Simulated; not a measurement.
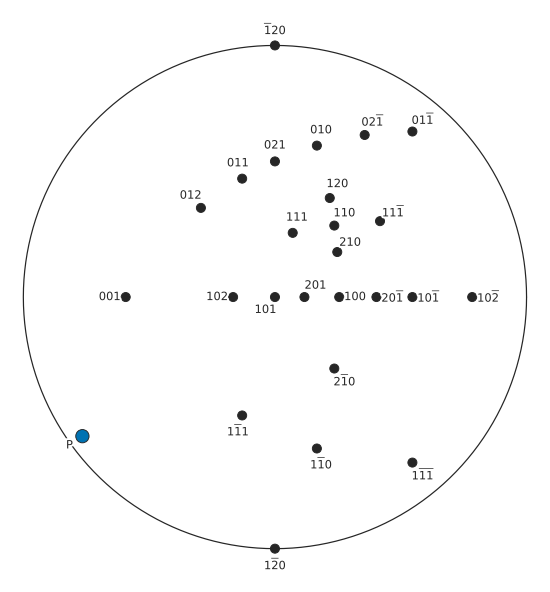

Stereographic projection of plane normals (upper hemisphere) centred on (1 0 1). Crystal: Hg, the input geometry of an electronic-structure calculation (not necessarily at equilibrium). Geometry calculated from the standardised cell; symmetry tolerance 0.002 Å.

a = 3.462 Å, b = 3.462 Å, c = 5.488 Å, α = 90.00°, β = 90.00°, γ = 120.00°.

### Index the pole marked P.

P is (0 −1 2), in four indices (0 −1 1 2), 86.7° from the centre.

### What is the angle between the normals of (1 0 1) and (1 0 −2), and what are their d_hkl = 1/|g|?

76.2°; d = 2.631 Å and 2.024 Å.

Time and hardware: the PBE+D3(BJ) single point behind this (2 atoms in its input) needed 19 s on one thread of Arm Neoverse N1. The host was shared with other jobs. The program was a development build.
